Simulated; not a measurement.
A series of calculations on Cu2As and related structures

Part 1: Relaxation

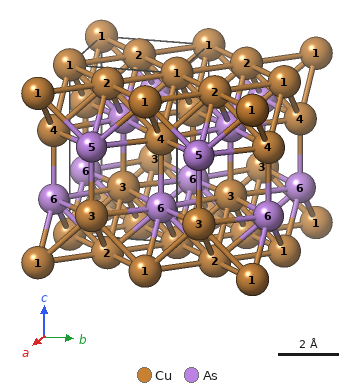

Starting structure of a crystal of Cu2As (set up in P4/nmm). Style: ball-and-stick. Shown: the cell of the calculation, repeated 2 × 2 × 1 with one cell outlined, slightly off an axis.

Level of theory: DFT PBEsol, scalar-relativistic, plane waves, PAW.

Input
```yaml
crystal:
  lattice:
    - [3.788, 0.0, 0.0]
    - [0.0, 3.788, 0.0]
    - [0.0, 0.0, 5.942]
  atoms:
    - { symbol: Cu, position: [0.0, 0.0, 0.0] }
    - { symbol: Cu, position: [0.5, 0.5, 0.0] }
    - { symbol: Cu, position: [0.0, 0.5, 0.303] }
    - { symbol: Cu, position: [0.5, 0.0, 0.697] }
    - { symbol: As, position: [0.0, 0.5, 0.709] }
    - { symbol: As, position: [0.5, 0.0, 0.291] }
basis:
  ecutwfc: 420
kpoints:
  mp_grid: { grid: [10, 10, 6] }
hamiltonian:
  xc: pbesol
scf:
  occupations: { method: gaussian, width: 0.1 }
output:
  forces: true
  stress: true
  eigenvalues: true
  write_density: true
  write_potential: true
  elf: true
  volumetric_format: npy
relax:
  adjacent_minimum: "off"
  f_tol: 0.005
  max_steps: 80
  cell: { stress_tol: 0.05 }
```

Launched with:
```bash
dft run input.yaml --threads 1 --pin off --max-ram 3072MiB --backend cpu --events-out ev --progress --plain --runs-dir out
```

### Predict the outcome.

The largest moves relative to the cell, 0.029 Å, are those of Cu3 and Cu4. Cu4 goes along +c. Largest moves by element: Cu 0.029 Å, As 0.002 Å. The drawn cell changes as follows: a = b 3.788 → 3.746 Å (−1.1 %), c 5.942 → 5.849 Å (−1.6 %); the volume changes by −3.8 %. Among the contacts that change: Cu1–Cu3 2.613 → 2.558 Å, Cu1–As5 2.565 → 2.529 Å, Cu3–As6 2.679 → 2.649 Å, Cu1–Cu2 2.679 → 2.649 Å. The space group stays P4/nmm (No. 129). The energy falls by 9.5 meV per atom in 4 accepted moves (5 points after the start). The largest force component goes from 0.24 to 0.003 eV/Å. The pressure goes from −4.75 to 0.03 GPa. At 1 point the geometry stayed and the basis and grid were re-selected for the new cell (energy shift of 0.3 meV per atom at most each time). The run took 110 s on 1 thread of Intel(R) Xeon(R) Platinum 8488C (Sapphire Rapids), with other jobs on the host, peak memory 0.67 GiB.

The end point in the same view:

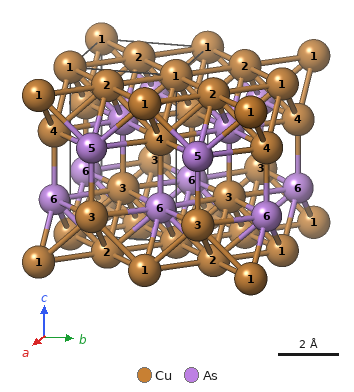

Part 2: Relaxation

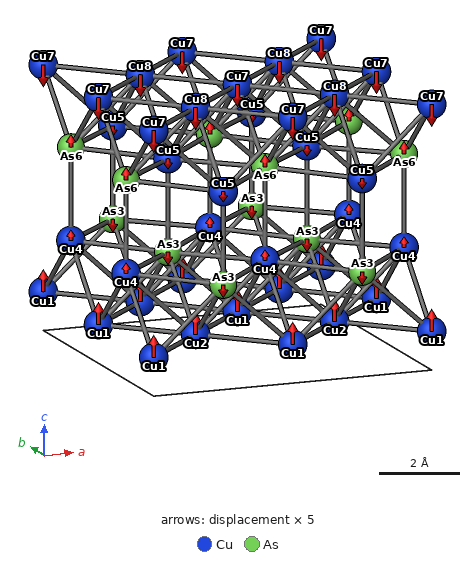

A relaxation of a slab of composition Cu3As (cut from the P4/nmm phase). The starting structure is drawn; red arrows show the displacements, 5 times their true length.

A ball-and-stick model of the 2 × 2 repeat of the cell, outlined in the plane, without the vacuum, seen slightly off an axis.

Case: (0 0 1) slab, atoms relaxed. The slab is the (0 0 1) face of Cu2As.

The calculation used an electronic-structure code, DFT PBEsol, scalar-relativistic, plane waves, PAW.

Input
```yaml
crystal:
  lattice:
    - [3.7457559345, 0.0, 0.0]
    - [0.0, 3.7457559345, 0.0]
    - [0.0, 0.0, 20.8488324709]
  atoms:
    - { symbol: Cu, position: [0.0, 0.0, 0.359732374] }
    - { symbol: Cu, position: [0.5, 0.5, 0.359732374] }
    - { symbol: As, position: [0.5, 0.0, 0.4412787408] }
    - { symbol: Cu, position: [0.0, 0.5, 0.443327029] }
    - { symbol: Cu, position: [0.5, 0.0, 0.556672971] }
    - { symbol: As, position: [0.0, 0.5, 0.5587212592] }
    - { symbol: Cu, position: [0.0, 0.0, 0.640267626] }
    - { symbol: Cu, position: [0.5, 0.5, 0.640267626] }
basis:
  ecutwfc: 420
kpoints:
  mp_grid: { grid: [9, 9, 1] }
hamiltonian:
  xc: pbesol
scf:
  occupations: { method: gaussian, width: 0.1 }
output:
  forces: true
  eigenvalues: true
relax:
  adjacent_minimum: "off"
  f_tol: 0.02
  max_steps: 60
efield:
  axis: 3
  dipole_correction: true
  ramp_width: 0.04
```

Command:
```bash
dft run input.yaml --threads 1 --pin off --max-ram 3072MiB --backend cpu --events-out ev --progress --plain --runs-dir out
```

Question: Describe the change and its energy.

Answer: The energy falls by 0.141 eV per cell of the calculation in 4 geometry steps. The largest force component goes from 0.68 to 0.0017 eV/Å. The largest moves relative to the layer's centre, 0.12 Å, are those of Cu1, Cu2, Cu7 and Cu8. Cu1 goes along the normal (+c). By element the largest moves are Cu 0.12 Å, As 0.07 Å. The cell doesn't change. Near-neighbour distances that change, for instance: As6–Cu7 2.529 → 2.408 Å, Cu1–Cu4 2.558 → 2.518 Å, As3–Cu5 2.406 → 2.418 Å, As3–Cu4 2.649 → 2.654 Å. Cost: 2 min on 1 thread of Intel(R) Xeon(R) Platinum 8488C (Sapphire Rapids), on a shared host, peak memory 0.72 GiB.

Part 3: A change

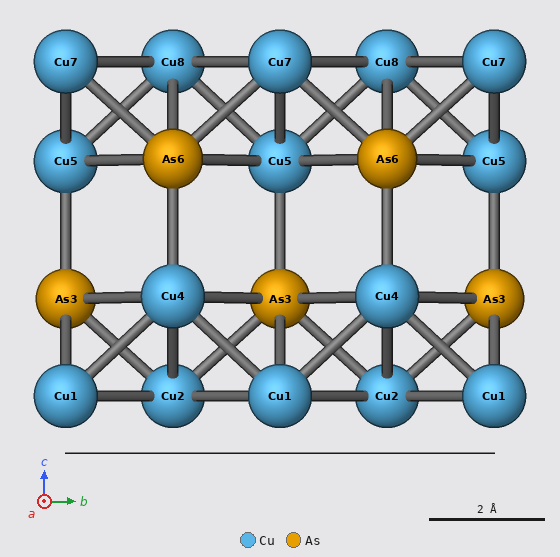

Reference structure: a (0 0 1) slab of Cu₂As as cut from the relaxed bulk. Style: ball-and-stick. Shown: the 2 × 2 repeat of the cell, outlined in the plane, without the vacuum, along the a axis.

Theory: DFT PBEsol, scalar-relativistic, plane waves, PAW. Set-up: plane-wave cutoff 420 eV; occupations gaussian; smearing width 0.1 eV; no spin polarisation. The k-mesh is chosen for each cell (9×9×6, 9×9×1).

Change: The atoms of the slab are relaxed at the bulk's in-plane cell.

**What is the effect?**

The slab isn't stoichiometric; relaxing it gains 0.081 J/m². The top spacing, between the Cu2 and CuAs planes, goes from 1.72 to 1.60 Å (−7.2 %), the bottom one (Cu2 to CuAs) from 1.72 to 1.60 Å (−7.2 %). The work function of the top face goes from 4.71 to 4.51 eV. The cell doesn't change. The largest moves relative to the layer's centre, 0.12 Å, are those of Cu1, Cu2, Cu7 and Cu8. Cu1 goes along the normal (+c). Largest moves by element: Cu 0.12 Å, As 0.07 Å. Some distances before and after: As–Cu 2.529 → 2.408 Å, Cu–Cu 2.558 → 2.518 Å, As–Cu 2.406 → 2.418 Å, As–Cu 2.649 → 2.654 Å.

Drawn alike, the variant:

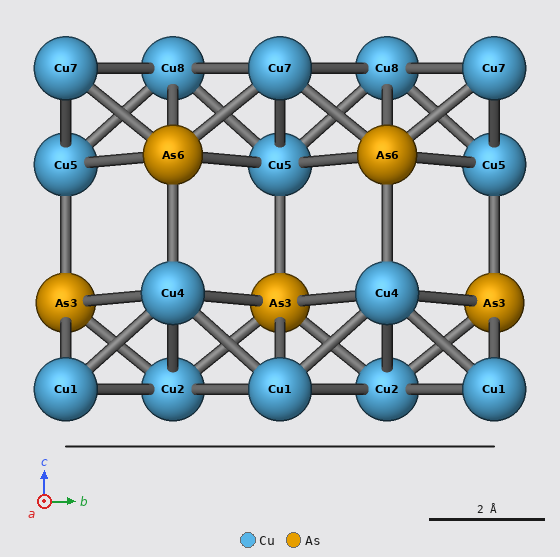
